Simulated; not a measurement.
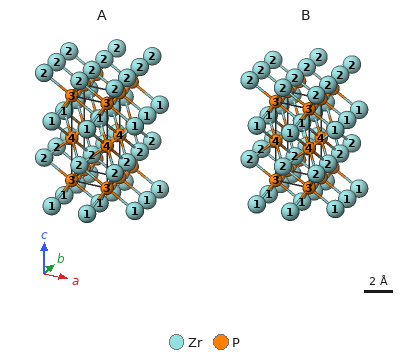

Two geometries of a crystal of ZrP (a generated structure, set up in P6_3/mmc) (coarse preliminary run), drawn at one scale. One is the start of a relaxation, the other its converged end. A ball-and-stick model of the cell of the calculation, repeated 1 × 2 × 1 with one cell outlined, seen slightly off an axis.

These are results of DFT PBEsol, scalar-relativistic, plane waves, PAW, not measurements. Settings: plane-wave cutoff 420 eV; k-point mesh 6 × 6 × 4; occupations gaussian; smearing width 0.1 eV; no spin polarisation; cell and atoms relaxed; force threshold 0.05 eV/Å; at most 60 steps.

### Which of the two is the end point?

Structure A is the relaxed one. Case: Hf → Zr, N → P on all its sites, cell and atoms relaxed. The atoms keep their places relative to the cell (all moves are under 0.005 Å). Cell: a = b 3.428 → 3.624 Å (+5.7 %), c 5.909 → 6.349 Å (+7.4 %). Volume +20.1 %. Some distances before and after: Zr1–Zr1 3.428 → 3.624 Å, Zr1–P3 2.470 → 2.626 Å. The space group stays P6_3/mmc (No. 194). The energy falls by 1.227 eV per cell of the calculation in 3 accepted moves (4 points after the start). All forces vanish by symmetry, so only the cell relaxes. Pressure: 37.80 GPa at the start and −0.17 GPa at the end. The SCF was repeated once at an unchanged geometry on a basis and grid sized afresh for the cell, which shifted the energy by 6.7 meV per cell of the calculation at most. Cost: 11 s on 1 thread of Intel(R) Xeon(R) Platinum 8175M CPU @ 2.50GHz (Skylake/Cascade Lake), with other jobs on the host, peak memory 0.41 GiB.
